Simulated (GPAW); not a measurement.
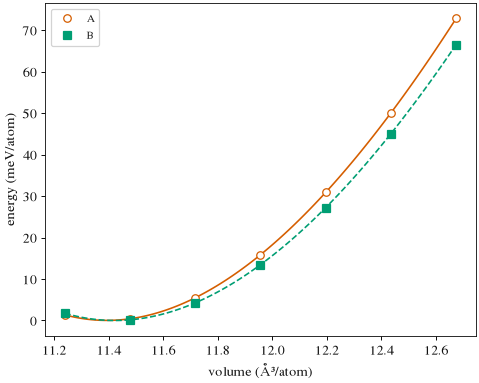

The figure compares two calculations of the energy against volume, each curve from its own zero. The first is for AlNi, space group Pm-3m (No. 221).

The cell holds 2 atoms.

Computed with GPAW 26.7.0: PAW DFT in plane waves, on a grid or in atomic orbitals, collinear spins; energies at scaled volumes of the given cell, shape and fractions fixed, counted from the fit's minimum, third-order Birch-Murnaghan fit. Level: M06-L, collinear spin.

- k mesh: 7×7×7
- occupations: Fermi–Dirac
- smearing width: 0.05 eV
- potentials: GPAW PAW data sets (gpaw data 1.2.1)
- wave cutoff: 600 eV
- program settings: basis pw

In the second, the level changes from M06-L to LDA.

> Which of A and B is the second calculation, and what did the change do?

B. The equilibrium volume hardly changes (11.39 and 11.42 Å³/atom) and the bulk modulus falls from 200 to 187 GPa (−6.5 %).

For M06-L, limits of the calculation: the fit and the printed pressures may not fully agree, or the minimum may lie near the end of the range; nickel data set pressure off other codes.

V0 and the bulk modulus come from third-order Birch–Murnaghan fits.

Wall times with 2 atoms in the input: LDA equation of state, 1.8 min; M06-L equation of state, 12 min. They ran on one thread of Arm Neoverse V1. This isn't a like-for-like benchmark. The hosts were shared with other jobs, which can slow a run.
